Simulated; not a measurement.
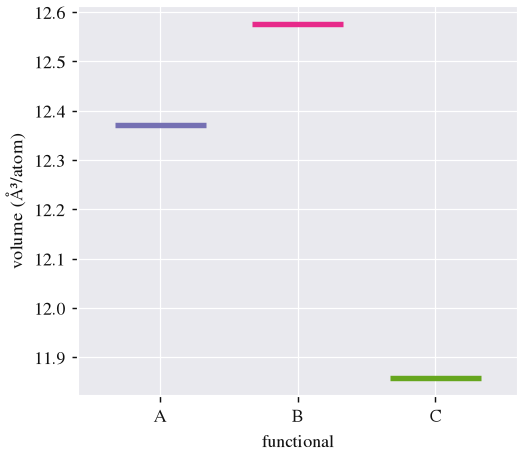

The plot gives the computed volume by functional for SnO₂, space group P4_2/mnm (No. 136). The labels are replaced by letters. In alphabetical order the cases are: LDA; PBE; PBE+D3(BJ).

The cell holds 6 atoms.

Calculation: volume and cell lengths of one structure relaxed by several density functionals; plane waves with PAW datasets, Γ-centred k mesh. All runs: no spin polarisation.

occupations Gaussian; smearing width 0.02 eV.

The space group named is that of the starting cell.

### Which letter stands for which functional?

A: PBE+D3(BJ) (12.4 Å³/atom); B: PBE (12.6 Å³/atom); C: LDA (11.9 Å³/atom).

Limits of the calculation: a crossing between the sampled k points may be missed.

Timing: 3 of the runs behind this (inputs of 6 atoms) needed 6.5 to 33 s of wall time each, on 1 to 4 threads of Arm Neoverse V1 or Intel Xeon Platinum 8488C (Sapphire Rapids). The hosts were shared, and the program was a development build.
